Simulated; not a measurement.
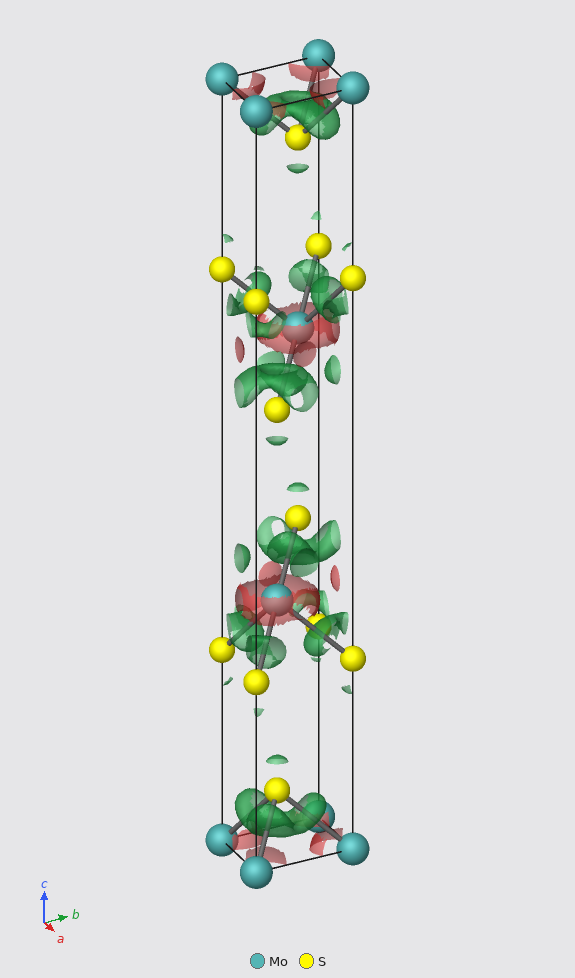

*MoS2. Deformation density (self-consistent density less superposed neutral spherical atoms): green surfaces at +0.08 and red ones at −0.08 e/Å³, in the conventional cell seen slightly off an axis (the regions close to the nuclei are left out). Cores are masked to 1.0 Å (Mo) and 0.7 Å (S).*

Space group R-3m; not relaxed (largest force 0.8 eV/Å); the calculation finds a residual pressure of about 7 GPa at this fixed cell.

The calculation used DFT r2SCAN, scalar-relativistic, plane waves, PAW.

The plotted fields are those of the smooth pseudo-waves, so they aren't physical inside the PAW spheres.

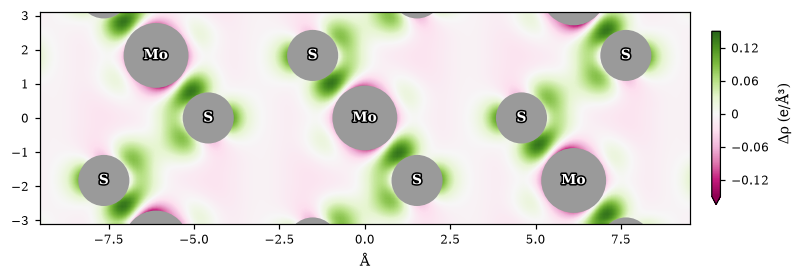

Also shown: a map on the (110) plane of the conventional cell, with grey discs over the atomic cores.

Q: Where does charge go when the atoms form this crystal?

A: Mo–S (2.39 Å): Δρ is +0.09 e/Å³ at the midpoint.
- Mo–Mo (3.17 Å): Δρ is +0.03 e/Å³ at the midpoint (this contact isn't in the plane drawn).
- Over the whole cell, outside the masked cores, the largest gain, 0.14 e/Å³, lies 0.9 Å from a sulfur nucleus and 1.5 Å from a molybdenum one, and the largest loss lies at the edge of the masked core of Mo.
- The rearranged charge, half the integral of |Δρ|, is about 0.26 e an atom.
- Bader charges: Mo +1.40 and S −0.70 e.

The run behind this (3 atoms in its input) took 46 s of wall time on one thread of Arm Neoverse V2, with a peak memory of 0.96 GiB. The command was `dft run input.yaml --threads 1 --pin off --max-ram 2560MiB --backend cpu --events-out ev --progress --plain --runs-dir out`. The host was shared, so the time is rough. The program was a development build.
